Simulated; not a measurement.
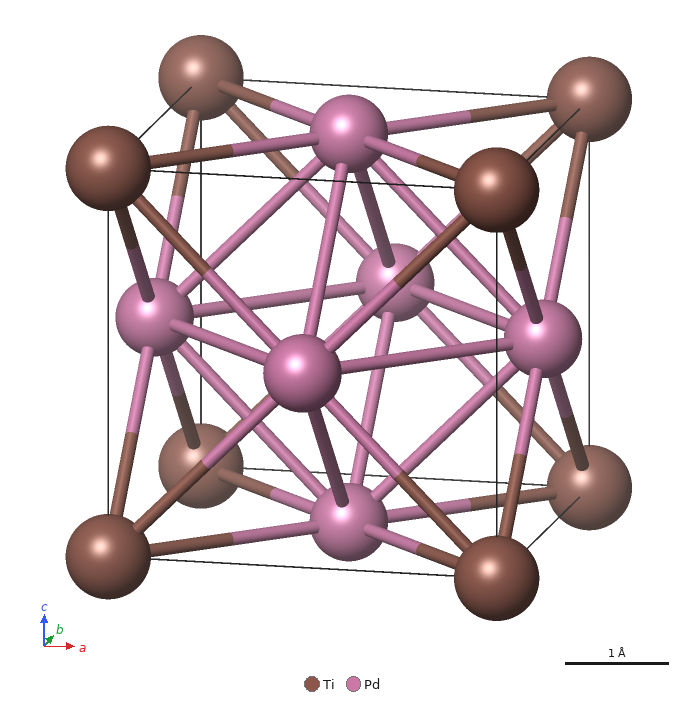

Ball-and-stick drawing of the structure, looking slightly off an axis. One conventional unit cell is framed, with atoms on its boundary repeated. Cell: a = 3.89 Å, b = 3.89 Å, c = 3.89 Å, α = 90.00°, β = 90.00°, γ = 90.00°.

The structure comes from a structure as deposited in the Crystallography Open Database. Earlier steps of the study may have refined or changed the cell and positions. A calculation with the program used it as input.

Describe the crystal.

Answer. Chemical formula TiPd3. Its lattice is primitive cubic, its space group Pm-3m (No. 221). Prototype: Cu₃Au (L1₂) type. Atoms per cell: 4 (1 Ti, 3 Pd). Around each Ti lie twelve Pd in a cuboctahedral arrangement at about 2.8 Å. Pd is coordinated by eight Pd and four Ti in a cuboctahedral arrangement (about 2.8 Å to Pd, 2.8 Å to Ti). The bonds build a three-dimensional framework.

Setup: unnamed code, DFT r2SCAN, scalar-relativistic, plane waves, PAW; a cutoff energy of 500 eV, a 12×12×12 k-point grid, Gaussian smearing of 0.1 eV, no spin polarisation.

Is it conducting or gapped at this level?

Answer. No gap: in this calculation bands cross the Fermi level.

Give the Bader charge of each element.

Answer. Ti +1.58 e; Pd -0.53 e.

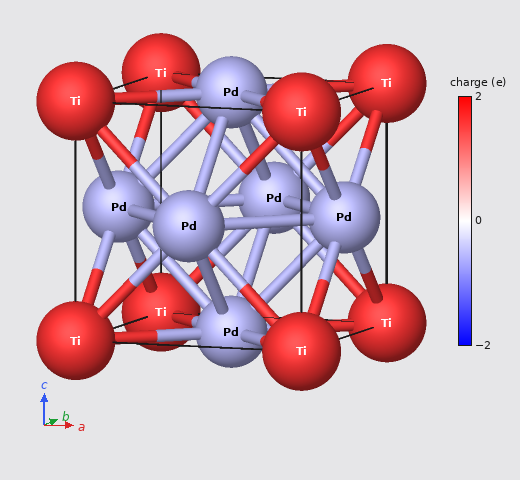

The atoms coloured by those charges. The run's cell of 4 atoms is drawn.

Are forces and stress small enough to call this relaxed?

Answer. Yes. All forces vanish to within 0.01 eV/Å. The pressure is 0.0 GPa, close to zero.

Time and hardware: the r2SCAN single point behind this (4 atoms in its input) took 97 s of wall time on one thread of Intel Xeon Platinum 8259CL (Skylake/Cascade Lake). Command: `dft run input.yaml --threads 1 --pin off --max-ram 2560MiB --backend cpu --events-out ev --progress --plain --runs-dir out`. The host was shared with other jobs. The program was a development build.
